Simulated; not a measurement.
# Si (I4_1/amd): reference runs

Aim: a first look at Si with PBE, on the cell as given and on a disturbed one.

All numbers are computed with an electronic-structure code; they aren't measurements. Logs are shortened: lines on timing, memory, paths and dates and some standing lists are left out, and cuts for length are marked.

### Step 1. Starting point

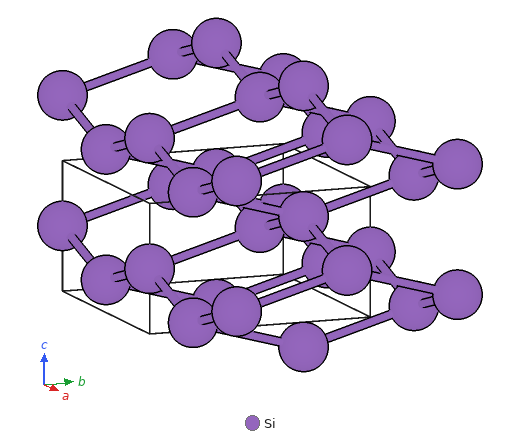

The structure, seen slightly off an axis (silicon purple).

This isn't the form of Si at room conditions, which is diamond.

### Step 2. Single point, PBE

The input, input.yaml:

```yaml
crystal:
  lattice:
    - [-2.3713723045, 2.3713723045, 1.3292653899]
    - [2.3713723045, -2.3713723045, 1.3292653899]
    - [2.3713723045, 2.3713723045, -1.3292653899]
  atoms:
    - { symbol: Si, position: [0.5, 0.5, 0.0] }
    - { symbol: Si, position: [0.25, 0.75, 0.5] }
hamiltonian:
  xc: pbe
  pseudopotentials: { kind: paw }
kpoints:
  mp_grid: { grid: [11, 11, 11] }
scf:
  occupations: { method: fermi_dirac, width: 0.05 }
output:
  forces: true
  stress: true
  eigenvalues: true
```

Potentials or basis: built-in PAW.

The run is started by

```sh
$ dft run input.yaml --threads 2 --pin off --max-ram 5120MiB --backend cpu --events-out ev --progress --plain --runs-dir out
```

Standard output:

```text
Warning: RAYON_NUM_THREADS=2 ignored (pool sized by the plan → 2); use --threads N
Engine: dft, x86_64-unknown-linux-gnu
Pseudopotentials: kind: paw
Pseudopotential: Si, paw, valence charge 4, recommended cutoff 420 eV (normal), Si.paw
Functional definition: PBE
  parameter kappa = 0.804
  parameter beta = 0.06672455060314922
  exchange = pbe_x(kappa = kappa, mu = beta*pi^2/3)
  correlation = pbe_c(beta = beta)
Crystal: 2 atoms, lattice volume = 29.900 Å³
Basis set: ecut = 420 eV, 581 PW (Γ), exchange–correlation on 50×50×50 points (8 copies of the dense FFT grid, shifted against one another)
Bands: 8, of which v1, the nominal top of the filled ones, is band 4 counted from 1 (3 counted from 0)
Symmetry: 16 space group operations
Space group: I41/amd (ITA 141), of the structure as read, at distance tolerance 3.1e-5 Å
k-points: 126 of 1331
Non-local potential: Si, projectors of the file, l = 0: 2, l = 1: 2, l = 2: 2
PAW form: soft (Blöchl's): semilocal exchange-correlation on the pseudo side does not see the compensation charge
PAW one-centre angular grid: Si, 110 points (default); XC on 64 Gauss nodes
Initial density: superposition of atomic densities (neutral atoms: chi_scale 0, normalization atom), corrected by the library's trained network
Initial wavefunctions: pseudopotential atomic-orbital guess
Functional: x = pbe(κ = 0.804, μ = 0.2195149727645171), c = pbe(β = 0.06672455060314922)
SCF iter   1: F=—  HF=-1271.024220 eV  |F-HF|=—  |Δ(HF+E_count)|=         —  Δρ=1.54e-3  dr2=2.43e-4  ethr=1.77e-3  ⟨swp⟩=5.2  Hψ=8228  notcnv=0
preconditioner: auto → none  [metal: Δε(μ)=0.026 eV  Ē_g=10.225 eV  σ=0.050 eV  W_gap=0.13  n_scr=4 (ndim 8)  ℏωp=19.2 eV  f_vac=0.000  D(μ)=0.83/eV (n_scr^D=4)  sad-step TF]
SCF iter   2: F=—  HF=-1271.024396 eV  |F-HF|=—  |Δ(HF+E_count)|=   1.76e-4  Δρ=8.96e-4  dr2=8.10e-5  ethr=3.04e-6  ⟨swp⟩=2.2  Hψ=2316  notcnv=0
SCF iter   3: F=—  HF=-1271.024495 eV  |F-HF|=—  |Δ(HF+E_count)|=   9.94e-5  Δρ=7.55e-5  dr2=1.41e-6  ethr=1.01e-6  ⟨swp⟩=2.0  Hψ=1510  notcnv=0
SCF iter   4: F=—  HF=-1271.024495 eV  |F-HF|=—  |Δ(HF+E_count)|=   1.79e-7  Δρ=2.45e-5  dr2=1.33e-7  ethr=1.76e-8  ⟨swp⟩=1.0  Hψ=1003  notcnv=0
iter 5 did not close the SCF: its close was put off for the readings that it lacked (scf_convergence_deferred on its scf_iter line)
SCF iter   5: F=-1271.024495 eV  HF=-1271.024495 eV  |F-HF|=4.19e-10  |Δ(HF+E_count)|=   1.75e-8  Δρ=1.97e-6  dr2=1.05e-9  ethr=1.66e-9  ⟨swp⟩=2.0  Hψ=1506  notcnv=0
SCF iter   6: F=-1271.024495 eV  HF=-1271.024495 eV  |F-HF|=1.48e-11  |Δ(HF+E_count)|=  3.93e-10  Δρ=3.56e-7  dr2=3.30e-11  ethr=1.31e-11  ⟨swp⟩=1.1  Hψ=3097  notcnv=0
SCF 1 converged in 6 iterations: F = -1271.024495 eV  dr2 = 3.30e-11
SCF converged after 6 iterations
Free energy (F): -1271.024495 eV
Harris-Foulkes:  -1271.024495 eV  (|F-HF|=1.48e-11)
Internal energy: -1271.017679 eV  (E = F + TS)
E sigma→0 (E₀):  -1271.021087 eV
Entropy (-TS):   -0.006816 eV (-3.408 meV/atom)
Fermi energy:    9.943499 eV
--- Per-component energies (eV) ---
  E_band       = 35.465509
  E_kinetic    = 82.716559
  E_local      = -3.120313  (includes V_loc(G=0)·N_el)
  E_nonlocal   = 51.197834
  E_hartree    = 2.317014
  E_xc         = -111.909730
  E_vxc        = -95.572095  (∫ρ·V_xc dr)
  E_paw        = -1024.946324  (= ΣΔE_a)
  E_vpaw       = -4.390523  (= ΣTr[D̂ρ^β])
  E_aug_tail   = 0.000013  (compensation charges beyond the density's cutoff)
  E_ewald      = -267.272733
  E_smearing   = -0.006816  (= −TS)
  E_closure    = 0.000000  (closes the sum)
  Σ components = -1271.024495   (vs F -1271.024495, Δ=0.00e0)
--- Forces (eV/Å), atoms counted from 1 ---
  atom   1  Si     0.00000000    -0.00000000     0.00000000
  atom   2  Si     0.00000000     0.00000000     0.00000000
  max |Σ_I F_I| component: 1.73e-17 eV/Å
--- Stress (GPa, compression-positive) ---
        3.773233       0.000000      -0.000000
        0.000000       3.773233      -0.000000
        0.000000       0.000000       2.096381
  P = ⅓ Tr σ = 3.2143 GPa (32.143 kbar)
--- Band table (eV; the first three rows and the last of 126) ---
  k-point 0: bands = ["-3.9701", "7.4895", "7.4895", "8.1964", "11.4892", "17.4577", "19.0707", "19.0792"]
  k-point 1: bands = ["-3.8645", "6.0645", "7.5847", "9.1708", "12.2044", "16.4490", "18.4331", "18.9437"]
  k-point 2: bands = ["-3.5478", "4.2982", "7.8700", "9.8928", "14.0259", "14.9232", "17.1687", "18.6558"]
  k-point 125: bands = ["1.0964", "1.7287", "3.1193", "3.7441", "15.4800", "15.4968", "22.4913", "22.9968"]
```

It took 1 s on 2 threads of Intel Xeon Platinum 8488C (Sapphire Rapids), shared host; peak memory 0.34 GiB.

What came out:

```
Free energy            : -1271.0245 eV
Pressure               : 3.2 GPa
Band gap on the k mesh : none (metal or under the smearing width)
```

Levels at points of the mesh, in eV from the Fermi level:
```
           k point  band 2  band 3  band 4  band 5  band 6  band 7
(0.00, 0.00, 0.00)   -2.45   -2.45   -1.75    1.55    7.51    9.13
```

### Step 3. Single point, PBE (atoms moved at random, drawn with an rms of 0.05 Å)

input.yaml: that of step 2 with these lines changed.

```diff
@@ -6,4 +6,4 @@
   atoms:
-    - { symbol: Si, position: [0.5, 0.5, 0.0] }
-    - { symbol: Si, position: [0.25, 0.75, 0.5] }
+    - { symbol: Si, position: [0.500617, 0.504993, -0.009059] }
+    - { symbol: Si, position: [0.25566, 0.759012, 0.494937] }
 hamiltonian:
```

Potentials or basis: built-in PAW.

The run is started by

```sh
$ dft run input.yaml --threads 2 --pin off --max-ram 5120MiB --backend cpu --events-out ev --progress --plain --runs-dir out
```

Standard output:

```text
Warning: RAYON_NUM_THREADS=2 ignored (pool sized by the plan → 2); use --threads N
[... 8 set-up lines as earlier in the session ...]
Crystal: 2 atoms, lattice volume = 29.900 Å³
Basis set: ecut = 420 eV, 581 PW (Γ), exchange–correlation on 50×50×50 points (8 copies of the dense FFT grid, shifted against one another)
Bands: 8, of which v1, the nominal top of the filled ones, is band 4 counted from 1 (3 counted from 0)
Symmetry: 2 space group operations
Space group: P-1 (ITA 2), of the structure as read, at distance tolerance 3.1e-5 Å
k-points: 666 of 1331
[... 6 set-up lines as earlier in the session ...]
SCF iter   1: F=—  HF=-1271.023635 eV  |F-HF|=—  |Δ(HF+E_count)|=         —  Δρ=1.54e-3  dr2=2.43e-4  ethr=1.77e-3  ⟨swp⟩=5.1  Hψ=43383  notcnv=0
preconditioner: auto → none  [metal: Δε(μ)=0.008 eV  Ē_g=10.224 eV  σ=0.050 eV  W_gap=0.04  n_scr=4 (ndim 8)  ℏωp=19.2 eV  f_vac=0.000  D(μ)=0.82/eV (n_scr^D=4)  sad-step TF]
SCF iter   2: F=—  HF=-1271.023830 eV  |F-HF|=—  |Δ(HF+E_count)|=   1.95e-4  Δρ=8.96e-4  dr2=8.14e-5  ethr=3.04e-6  ⟨swp⟩=2.3  Hψ=12330  notcnv=0
SCF iter   3: F=—  HF=-1271.023926 eV  |F-HF|=—  |Δ(HF+E_count)|=   9.60e-5  Δρ=7.45e-5  dr2=1.36e-6  ethr=1.02e-6  ⟨swp⟩=2.0  Hψ=7980  notcnv=0
SCF iter   4: F=—  HF=-1271.023926 eV  |F-HF|=—  |Δ(HF+E_count)|=   1.62e-7  Δρ=2.41e-5  dr2=1.21e-7  ethr=1.70e-8  ⟨swp⟩=1.2  Hψ=5693  notcnv=0
iter 5 did not close the SCF: its close was put off for the readings that it lacked (scf_convergence_deferred on its scf_iter line)
SCF iter   5: F=-1271.023926 eV  HF=-1271.023926 eV  |F-HF|=1.48e-8  |Δ(HF+E_count)|=   2.91e-8  Δρ=5.77e-6  dr2=2.07e-8  ethr=1.52e-9  ⟨swp⟩=2.1  Hψ=8026  notcnv=0
SCF iter   6: F=-1271.023926 eV  HF=-1271.023926 eV  |F-HF|=1.01e-10  |Δ(HF+E_count)|=   6.74e-9  Δρ=1.05e-6  dr2=3.20e-10  ethr=2.59e-10  ⟨swp⟩=2.1  Hψ=18386  notcnv=0
SCF 1 converged in 6 iterations: F = -1271.023926 eV  dr2 = 3.20e-10
SCF converged after 6 iterations
Free energy (F): -1271.023926 eV
Harris-Foulkes:  -1271.023926 eV  (|F-HF|=1.01e-10)
Internal energy: -1271.017131 eV  (E = F + TS)
E sigma→0 (E₀):  -1271.020529 eV
Entropy (-TS):   -0.006795 eV (-3.398 meV/atom)
Fermi energy:    9.942800 eV
--- Per-component energies (eV) ---
  E_band       = 35.464087
  E_kinetic    = 82.718978
  E_local      = -3.129553  (includes V_loc(G=0)·N_el)
  E_nonlocal   = 51.198939
  E_hartree    = 2.319796
  E_xc         = -111.910430
  E_vxc        = -95.572995  (∫ρ·V_xc dr)
  E_paw        = -1024.946762  (= ΣΔE_a)
  E_vpaw       = -4.390898  (= ΣTr[D̂ρ^β])
  E_aug_tail   = 0.000013  (compensation charges beyond the density's cutoff)
  E_ewald      = -267.268112
  E_smearing   = -0.006795  (= −TS)
  E_closure    = 0.000000  (closes the sum)
  Σ components = -1271.023926   (vs F -1271.023926, Δ=0.00e0)
--- Forces (eV/Å), atoms counted from 1 ---
  atom   1  Si     0.04154357     0.06759130     0.00505231
  atom   2  Si    -0.04154357    -0.06759130    -0.00505231
  max |Σ_I F_I| component: 0.00e0 eV/Å
--- Stress (GPa, compression-positive) ---
        3.906981      -0.018480       0.028259
       -0.018480       3.691187      -0.038155
        0.028259      -0.038155       2.076824
  P = ⅓ Tr σ = 3.2250 GPa (32.250 kbar)
--- Band table (eV; the first three rows and the last of 666) ---
  k-point 0: bands = ["-3.9704", "7.4858", "7.4932", "8.1963", "11.4883", "17.4581", "19.0549", "19.0809"]
  k-point 1: bands = ["-3.8647", "6.0647", "7.5842", "9.1708", "12.2035", "16.4495", "18.4340", "18.9430"]
  k-point 2: bands = ["-3.5481", "4.2985", "7.8693", "9.8927", "14.0246", "14.9238", "17.1699", "18.6553"]
  k-point 665: bands = ["-0.2682", "5.1728", "6.8463", "8.4895", "10.1550", "13.5799", "14.4684", "15.2353"]
```

Run time: 4.8 s. Hardware: 2 threads of Intel Xeon Platinum 8488C (Sapphire Rapids), shared host; peak memory 0.47 GiB.

What came out:

```yaml
Free_energy: -1271.0239 eV
Pressure: 3.2 GPa
Largest_force: 0.079 eV/Å
Band_gap_on_the_k_mesh: none (metal or under the smearing width)
```

Forces in eV/Å, atoms in the order of the input:
```
Si   0.042  0.068  0.005
Si  -0.042 -0.068 -0.005
```

Levels at points of the mesh, in eV from the Fermi level:
```tsv
k point	band 1	band 2	band 3	band 4	band 5	band 6	band 7	band 8
(0.00, 0.00, 0.00)	-13.91	-2.46	-2.45	-1.75	1.55	7.52	9.11	9.14
```
